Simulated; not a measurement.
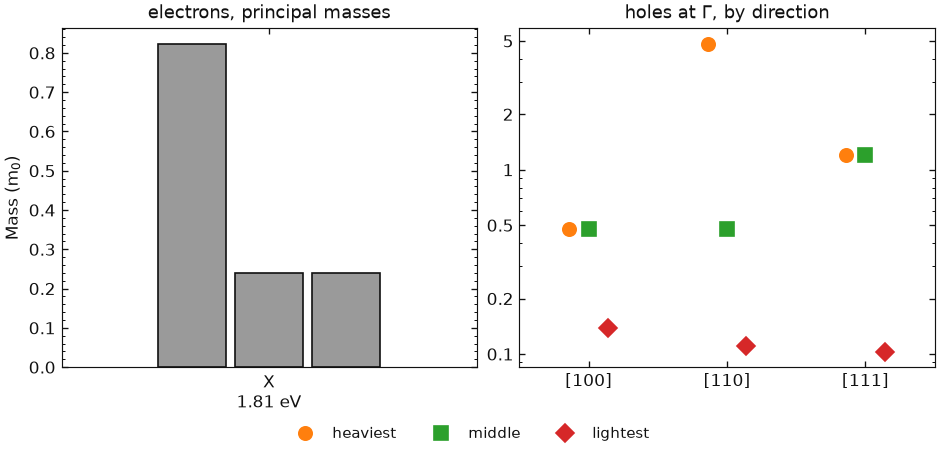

Effective masses at the band extrema of zincblende AlAs, space group F-43m, 2 atoms in the primitive cell, in a cell relaxed beforehand (cubic a = 5.678 Å), in units of the free-electron mass, from finite differences of the levels. Left, the three principal masses of each conduction valley, with its energy above the valence top; right, the masses of the bands that meet at the valence top.

Computed with an electronic-structure code: r2SCAN, built-in PAW set, no spin polarisation, no spin-orbit coupling, 8×8×8 k mesh, 500 eV cutoff, fixed occupations.

Question: What are the masses of the lowest valley?

Answer: It lies at X, 1.81 eV above the valence top, with one mass of 0.822 and two of 0.238. Its 3 equivalent valleys give a density-of-states mass N^(2/3) (m1 m2 m3)^(1/3) = 0.749, and averaged over them a conductivity mass 3/(1/m1 + 1/m2 + 1/m3) = 0.312.

Question: How do the hole masses depend on direction?

Answer: Along [100] 0.477, 0.477 and 0.139; along [110] 4.83, 0.477 and 0.11; along [111] 1.2, 1.2 and 0.103.

Spin-orbit coupling is left out, which matters for As. The PAW data sets were made with another functional. LDA, GGA and most meta-GGA functionals understate gaps. Without spin-orbit coupling the bands that meet at the top aren't the heavy and light holes of experiment. An understated gap makes light masses too light.

Time and hardware: the run behind this (2 atoms in its input) took 7.2 s on one thread of Arm Neoverse V1, with a peak memory of 0.37 GiB. Launch command: `dft run input.yaml --threads 1 --pin off --max-ram 3072MiB --backend cpu --events-out ev --progress --plain --runs-dir out`. The host was shared, so the time is rough. The program was a development build.
